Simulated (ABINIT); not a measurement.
**Phonon calculation, with input and output: AlPt (part 2 of 2)**

AlPt (Pm-3m, 2 atoms in the cell); Kohn-Sham DFT of a periodic cell, LDA, HGH LDA, no spin polarisation (ABINIT 10.8.3); cutoff 598.65 eV, 12×12×12 k-mesh, fermi-dirac of 0.136 eV. The structure derives from a Materials Project entry.

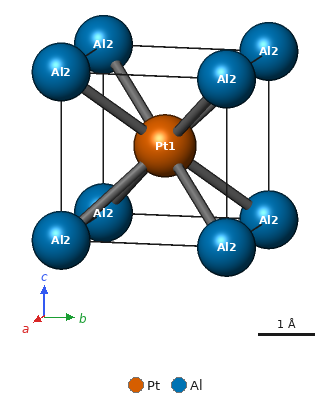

*The input geometry (ball-and-stick view of the cell of the calculation, seen slightly off an axis; atoms are numbered from 1 in the order of the input). An atom can appear more than once, as a periodic image.*

What the program printed, continued
```
================================================================================
== DATASET  2 ==================================================================

--- !DatasetInfo
iteration_state: {dtset: 2, }
dimensions: {natom: 2, nkpt: 868, mband: 15, nsppol: 1, nspinor: 1, nspden: 1, mpw: 1021, }
cutoff_energies: {ecut:  22.0, pawecutdg:  -1.0, }
electrons: {nelect:   1.30000000E+01, charge:   0.00000000E+00, occopt:   3.00000000E+00, tsmear:   4.99791000E-03, }
meta: {optdriver: 1, rfphon: 1, }
...

 mkfilename : getwfk/=0, take file _WFK from output of DATASET   1.

 Exchange-correlation functional for the present dataset will be:
  LDA: Perdew-Wang 92 LSD fit to Ceperley-Alder data - ixc=7
  J.P.Perdew and Y.Wang, PRB 45, 13244 (1992)

 Real(R)+Recip(G) space primitive vectors, cartesian coordinates (Bohr,Bohr^-1):
 R(1)=  5.8421752  0.0000000  0.0000000  G(1)=  0.1711691  0.0000000  0.0000000
 R(2)=  0.0000000  5.8421752  0.0000000  G(2)=  0.0000000  0.1711691  0.0000000
 R(3)=  0.0000000  0.0000000  5.8421752  G(3)=  0.0000000  0.0000000  0.1711691
 Unit cell volume ucvol=  1.9939935E+02 bohr^3
 Angles (23,13,12)=  9.00000000E+01  9.00000000E+01  9.00000000E+01 degrees
 setup1 : take into account q-point for computing boxcut.

 getcut: wavevector=  0.0000  0.0000  0.0000  ngfft=  27  27  27
         ecut(hartree)=     22.000   => boxcut(ratio)=   2.10777
--------------------------------------------------------------------------------

 ==>  initialize data related to q vector <==

 The list of irreducible perturbations for this q vector is:
    1)    idir= 1    ipert=   1
    2)    idir= 1    ipert=   2

================================================================================

 The perturbation idir=   2  ipert=   1 is
 symmetric of a previously calculated perturbation.
 So, its SCF calculation is not needed.

 The perturbation idir=   3  ipert=   1 is
 symmetric of a previously calculated perturbation.
 So, its SCF calculation is not needed.

 The perturbation idir=   2  ipert=   2 is
 symmetric of a previously calculated perturbation.
 So, its SCF calculation is not needed.

 The perturbation idir=   3  ipert=   2 is
 symmetric of a previously calculated perturbation.
 So, its SCF calculation is not needed.

--------------------------------------------------------------------------------
 Perturbation wavevector (in red.coord.)   0.000000  0.000000  0.000000
 Perturbation : displacement of atom   1   along direction   1
 Found     8 symmetries that leave the perturbation invariant.
 symkpt : the number of k-points, thanks to the symmetries,
 is reduced to   196 .

--------------------------------------------------------------------------------

--------------------------------------------------------------------------------

 dfpt_looppert : total number of electrons, from k and k+q
  fully or partially occupied states are    1.300000E+01 and    1.300000E+01.
 Initialisation of the first-order wave-functions :
  ireadwf=   0

--- !BeginCycle
iteration_state: {dtset: 2, }
solver: {iscf: 7, nstep: 80, nline: 4, wfoptalg: 0, }
tolerances: {tolvrs: 1.00E-08, }
...

     iter   2DEtotal(Ha)        deltaE(Ha) residm    vres2
-ETOT  1   410.43358601258     -3.054E+03 3.625E+01 5.330E+05
 ETOT  2   82.640240629509     -3.278E+02 2.986E+00 9.510E+04
 ETOT  3   1.1363360605437     -8.150E+01 2.453E-01 9.973E+01
 ETOT  4   1.0558906550500     -8.045E-02 5.730E-01 1.211E-01
 ETOT  5   1.0558081307277     -8.252E-05 2.126E-01 7.771E-04
 ETOT  6   1.0558074767650     -6.540E-07 1.884E-01 5.663E-05
 ETOT  7   1.0558074317591     -4.501E-08 8.975E-02 8.881E-06
 ETOT  8   1.0558074236274     -8.132E-09 7.627E-02 1.146E-09

 At SCF step    8       vres2   =  1.15E-09 < tolvrs=  1.00E-08 =>converged.
================================================================================

 ----iterations are completed or convergence reached----

 Mean square residual over all n,k,spin=   29.934E-06; max=  76.269E-03

 2DEtotal=    0.1055807424E+01 Ha. Also 2DEtotal=    0.287299836057E+02 eV
    (2DErelax=   -3.4632884894E+03 Ha. 2DEnonrelax=    3.4643442969E+03 Ha)
    (  non-var. 2DEtotal :    1.0558073455E+00 Ha)

--------------------------------------------------------------------------------
 Perturbation wavevector (in red.coord.)   0.000000  0.000000  0.000000
 Perturbation : displacement of atom   2   along direction   1
 Found     8 symmetries that leave the perturbation invariant.
 symkpt : the number of k-points, thanks to the symmetries,
 is reduced to   196 .

--------------------------------------------------------------------------------

--------------------------------------------------------------------------------

 dfpt_looppert : total number of electrons, from k and k+q
  fully or partially occupied states are    1.300000E+01 and    1.300000E+01.
 Initialisation of the first-order wave-functions :
  ireadwf=   0

--- !BeginCycle
iteration_state: {dtset: 2, }
solver: {iscf: 7, nstep: 80, nline: 4, wfoptalg: 0, }
tolerances: {tolvrs: 1.00E-08, }
...

     iter   2DEtotal(Ha)        deltaE(Ha) residm    vres2
-ETOT  1   6.0465229771179     -1.115E+01 7.363E+00 7.518E+03
 ETOT  2   1.8404701651512     -4.206E+00 6.821E-02 8.926E+02
 ETOT  3   1.0623303953707     -7.781E-01 2.331E-02 1.401E+01
 ETOT  4   1.0525480246225     -9.782E-03 1.794E-02 2.045E-02
 ETOT  5   1.0525348718597     -1.315E-05 1.525E-02 3.867E-05
 ETOT  6   1.0525348254518     -4.641E-08 5.853E-03 3.251E-06
 ETOT  7   1.0525348233262     -2.126E-09 5.885E-03 1.106E-06
 ETOT  8   1.0525348223155     -1.011E-09 2.334E-03 1.482E-09

 At SCF step    8       vres2   =  1.48E-09 < tolvrs=  1.00E-08 =>converged.
================================================================================

 ----iterations are completed or convergence reached----

 Mean square residual over all n,k,spin=   91.611E-08; max=  23.342E-04

 2DEtotal=    0.1052534822E+01 Ha. Also 2DEtotal=    0.286409315874E+02 eV
    (2DErelax=   -1.6146246722E+01 Ha. 2DEnonrelax=    1.7198781544E+01 Ha)
    (  non-var. 2DEtotal :    1.0525333916E+00 Ha)

================================================================================

 ---- first-order wavefunction calculations are completed ----

 ==> Compute Derivative Database <==

  Dynamical matrix, in cartesian coordinates,
   if specified in the inputs, asr has been imposed
     j1       j2             matrix element
  dir pert dir pert     real part    imaginary part

   1    1   1    1         0.0308379356         0.0000000000
   1    1   1    2        -0.0308379356         0.0000000000

   2    1   2    1         0.0308379356         0.0000000000
   2    1   2    2        -0.0308379356         0.0000000000

   3    1   3    1         0.0308379356         0.0000000000
   3    1   3    2        -0.0308379356         0.0000000000

   1    2   1    1        -0.0308383269         0.0000000000
   1    2   1    2         0.0308383269         0.0000000000

   2    2   2    1        -0.0308383269         0.0000000000
   2    2   2    2         0.0308383269         0.0000000000

   3    2   3    1        -0.0308383269         0.0000000000
   3    2   3    2         0.0308383269         0.0000000000

  Phonon wavevector (reduced coordinates) :  0.00000  0.00000  0.00000
 Phonon energies in Hartree :
   0.000000E+00  0.000000E+00  0.000000E+00  8.448157E-04  8.448157E-04
   8.448157E-04
 Phonon frequencies in cm-1    :
   0.000000E+00  0.000000E+00  0.000000E+00  1.854156E+02  1.854156E+02
   1.854156E+02

== END DATASET(S) ==============================================================
================================================================================

 -outvars: echo values of variables after computation  --------
            acell      1.8897261259E+00  1.8897261259E+00  1.8897261259E+00 Bohr
           etotal1    -2.8490648394E+01
           etotal2     1.0525348223E+00
            fcart1    -0.0000000000E+00 -0.0000000000E+00 -0.0000000000E+00
                      -0.0000000000E+00 -0.0000000000E+00 -0.0000000000E+00
            fcart2     0.0000000000E+00  0.0000000000E+00  0.0000000000E+00
                       0.0000000000E+00  0.0000000000E+00  0.0000000000E+00
            rprim      3.0915460000E+00  0.0000000000E+00  0.0000000000E+00
                       0.0000000000E+00  3.0915460000E+00  0.0000000000E+00
                       0.0000000000E+00  0.0000000000E+00  3.0915460000E+00
           strten1     2.9678095846E-04  2.9678095846E-04  2.9678095846E-04
                       0.0000000000E+00  0.0000000000E+00  0.0000000000E+00
           strten2     0.0000000000E+00  0.0000000000E+00  0.0000000000E+00
                       0.0000000000E+00  0.0000000000E+00  0.0000000000E+00
           xangst      1.5457730000E+00  1.5457730000E+00  1.5457730000E+00
                       0.0000000000E+00  0.0000000000E+00  0.0000000000E+00
             xred      5.0000000000E-01  5.0000000000E-01  5.0000000000E-01
                       0.0000000000E+00  0.0000000000E+00  0.0000000000E+00
 Calculation completed.
```

File anaddb.abo
```
.Version 10.8.3 of ANADDB
================================================================================

 -outvars_anaddb: echo values of input variables ----------------------

 Miscellaneous information :
       eivec         1
         asr         1
      chneut         0
 First list of wavevector (reduced coord.) :
       nph1l         1
       qph1l
                     0.00000000E+00  0.00000000E+00  0.00000000E+00    1.000E+00

================================================================================

 read the DDB information and perform some checks

  ==== Info on the Cryst% object ====
 Real(R)+Recip(G) space primitive vectors, cartesian coordinates (Bohr,Bohr^-1):
 R(1)=  5.8421752  0.0000000  0.0000000  G(1)=  0.1711691  0.0000000  0.0000000
 R(2)=  0.0000000  5.8421752  0.0000000  G(2)=  0.0000000  0.1711691  0.0000000
 R(3)=  0.0000000  0.0000000  5.8421752  G(3)=  0.0000000  0.0000000  0.1711691
 Unit cell volume ucvol=  1.9939935E+02 bohr^3
 Angles (23,13,12)=  9.00000000E+01  9.00000000E+01  9.00000000E+01 degrees
 Time-reversal symmetry is present
 Reduced atomic positions [iatom, xred, symbol]:
    1)    0.5000000  0.5000000  0.5000000  Pt
    2)    0.0000000  0.0000000  0.0000000  Al

 DDB file with 3 blocks has been read.

================================================================================

 Treat the first list of vectors

  Phonon wavevector (reduced coordinates) :  0.00000  0.00000  0.00000
 Phonon energies in Hartree :
   0.000000E+00  0.000000E+00  0.000000E+00  8.448157E-04  8.448157E-04
   8.448157E-04
 Phonon frequencies in cm-1    :
   0.000000E+00  0.000000E+00  0.000000E+00  1.854156E+02  1.854156E+02
   1.854156E+02

 Eigendisplacements
 (will be given, for each mode : in cartesian coordinates
   for each atom the real part of the displacement vector,
   then the imaginary part of the displacement vector - absolute values smaller than 1.0d-7 are set to zero)
  Mode number    1   Energy    0.000000E+00
 Attention : low frequency mode.
   (Could be unstable or acoustic mode)
   1  0.00000000E+00  0.00000000E+00  1.57175051E-03
      0.00000000E+00  0.00000000E+00  0.00000000E+00
   2  0.00000000E+00  0.00000000E+00  1.57174054E-03
      0.00000000E+00  0.00000000E+00  0.00000000E+00
  Mode number    2   Energy    0.000000E+00
 Attention : low frequency mode.
   (Could be unstable or acoustic mode)
   1  0.00000000E+00 -1.57175051E-03  0.00000000E+00
      0.00000000E+00  0.00000000E+00  0.00000000E+00
   2  0.00000000E+00 -1.57174054E-03  0.00000000E+00
      0.00000000E+00  0.00000000E+00  0.00000000E+00
  Mode number    3   Energy    0.000000E+00
 Attention : low frequency mode.
   (Could be unstable or acoustic mode)
   1  1.57175051E-03  0.00000000E+00  0.00000000E+00
      0.00000000E+00  0.00000000E+00  0.00000000E+00
   2  1.57174054E-03  0.00000000E+00  0.00000000E+00
      0.00000000E+00  0.00000000E+00  0.00000000E+00
  Mode number    4   Energy    8.448157E-04
   1  0.00000000E+00  0.00000000E+00  5.84531394E-04
      0.00000000E+00  0.00000000E+00  0.00000000E+00
   2  0.00000000E+00  0.00000000E+00 -4.22626403E-03
      0.00000000E+00  0.00000000E+00  0.00000000E+00
  Mode number    5   Energy    8.448157E-04
   1  0.00000000E+00  5.84531394E-04  0.00000000E+00
      0.00000000E+00  0.00000000E+00  0.00000000E+00
   2  0.00000000E+00 -4.22626403E-03  0.00000000E+00
      0.00000000E+00  0.00000000E+00  0.00000000E+00
  Mode number    6   Energy    8.448157E-04
   1  5.84531394E-04  0.00000000E+00  0.00000000E+00
      0.00000000E+00  0.00000000E+00  0.00000000E+00
   2 -4.22626403E-03  0.00000000E+00  0.00000000E+00
      0.00000000E+00  0.00000000E+00  0.00000000E+00

 Analysis of degeneracies and characters (maximum tolerance=1.00E-06 a.u.)
 For each vibration mode, or group of modes if degenerate,
 the characters are given for each symmetry operation (see the list in the log file).
 Symmetry characters of vibration mode #   1
       degenerate with vibration modes #   2 to    3
  3.0 -3.0 -1.0  1.0 -1.0  1.0 -1.0  1.0  1.0 -1.0 -1.0  1.0  1.0 -1.0 -1.0  1.0
  0.0 -0.0  0.0 -0.0 -0.0  0.0 -0.0  0.0  1.0 -1.0 -1.0  1.0 -1.0  1.0  1.0 -1.0
 -0.0  0.0  0.0 -0.0 -0.0  0.0  0.0 -0.0  1.0 -1.0  1.0 -1.0 -1.0  1.0 -1.0  1.0
 Symmetry characters of vibration mode #   4
       degenerate with vibration modes #   5 to    6
  3.0 -3.0 -1.0  1.0 -1.0  1.0 -1.0  1.0  1.0 -1.0 -1.0  1.0  1.0 -1.0 -1.0  1.0
 -0.0  0.0 -0.0  0.0  0.0 -0.0  0.0 -0.0  1.0 -1.0 -1.0  1.0 -1.0  1.0  1.0 -1.0
 -0.0  0.0  0.0 -0.0  0.0 -0.0 -0.0  0.0  1.0 -1.0  1.0 -1.0 -1.0  1.0 -1.0  1.0

================================================================================

 anaddb : the run completed successfully.
```

The run was set up as follows.

Input file
```
ndtset 2

pp_dirpath "./"
pseudos "Pt.hgh, Al.hgh"

acell 3*1.0 Angstrom
rprim
     3.0915460000     0.0000000000     0.0000000000
     0.0000000000     3.0915460000     0.0000000000
     0.0000000000     0.0000000000     3.0915460000
ntypat 2
znucl 78 13
natom 2
typat 1 2
xred
            1/2            1/2            1/2
            0.0            0.0            0.0

ecut 598.650497 eV

ngkpt 12 12 12
nshiftk 1
shiftk 0.0 0.0 0.0

ixc 7

nband 15
occopt 3
tsmear 0.00499791

nstep 80

prteig 0
prtebands 0
prtwf 0
prtden 0
prtpot 0

kptopt1 1
tolvrs1 1.0e-15
prtwf1 1
tolwfr1 1.0e-14
nbdbuf1 4
nline1 6

rfphon2 1
rfatpol2 1 2
rfdir2 1 1 1
getwfk2 1
kptopt2 2
nqpt2 1
qpt2 0.0 0.0 0.0
tolvrs2 1.0e-8
```

File mrgddb.in
```
merged_DDB
AlPt
2
runo_DS1_DDB
runo_DS2_DDB
```

File anaddb.abi
```
ddb_filepath "merged_DDB"
output_file "anaddb.abo"
outdata_prefix "ana"
asr 1
chneut 0
dipdip 0
dieflag 0
enunit 0
eivec 1
nph1l 1
qph1l 0.0 0.0 0.0 1.0
```

Command:
```bash
abinit run.abi > log 2>&1
mrgddb < mrgddb.in > mrgddb.log 2>&1
anaddb anaddb.abi > anaddb.log 2>&1
```

Summary

- outcome: converged
- space group (tolerance 0.01 Å): Pm-3m (221)
- electrons treated: 13
- free energy: −775.2700 eV
- Fermi energy: 6.233 eV
- gap on the k-point mesh: none (metallic)
- pressure: −8.73 GPa
- largest force (length of the vector): under 0.001 eV/Å
- hardware: 1 thread of Arm Neoverse V2, 112 GiB of memory available, shared host

Spin–orbit coupling is left out, which matters for Pt. The cell is under a tension of 8.7 GPa at this level, so it is not at its volume of zero pressure.
